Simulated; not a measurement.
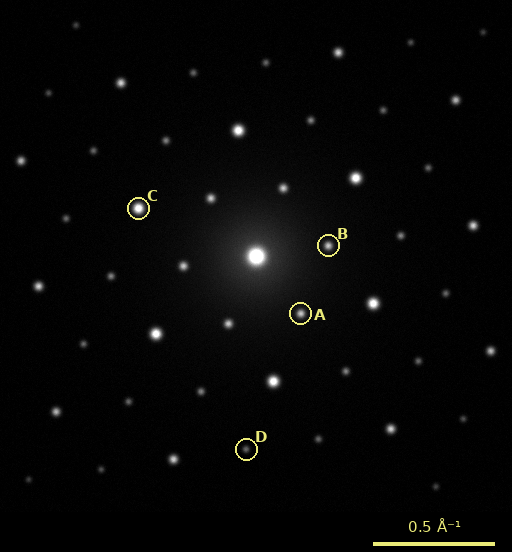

Kinematic zone-axis pattern, calculated for 200 keV electrons with B = 0.5 Å². The zone axis points towards the electron source and the pattern is seen from the source side.

The sample is La, space group P6_3/mmc (No. 194), a = 3.79 Å, c = 12.03 Å (hexagonal axes). Structure: the geometry relaxed with DFT, r2SCAN, plane waves (500 eV) with PAW, scalar-relativistic.

Spot A is indexed -1 0 0 and spot B 0 -1 0.

### Index the other marked spots.

C = −A − B = 1 1 0 (d = 1.895 Å). D = 3A − 2B = -3 2 0 (d = 1.241 Å).

### Give [uvw].

The cross product of A and B is parallel to [001]; every spot obeys hu + kv + lw = 0.

Time and hardware: the r2SCAN relaxation behind this (4 atoms in its input) took 54 s on 4 threads (processor not recorded). The program was a development build.
